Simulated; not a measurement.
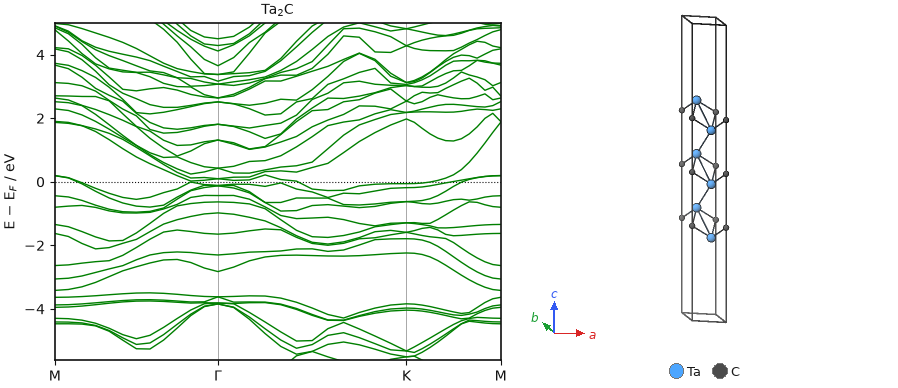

Band structure of a (001) slab cut from Ta2C (P-3m1), ended by Ta planes, 9 atoms in the cell, beside the structure. DFT PBE, scalar-relativistic, plane waves, PAW, no spin polarisation, 12×12×1 k mesh, 420 eV cutoff, Gaussian smearing of 0.1 eV. Energies are counted from the Fermi level.

A metal: 3 bands cross the Fermi level along this path. The last band that the electron count would fill rises to 0.20 eV above the Fermi level at M, leaving holes there, and the next band dips to 0.28 eV below it between Γ and K, holding electrons: an overlap of 0.47 eV. Bands cross the Fermi level on every line of the path. At M the nearest levels lie 0.44 eV below and 0.19 eV above the Fermi level.

Spin-orbit coupling is left out, which matters for Ta.

A run of the PBE single point behind this (9 atoms in its input) took 61 s (wall time) on 2 threads of Arm Neoverse V1, with a peak memory of 0.75 GiB. The host was shared, so the time is rough. The program was a development build.
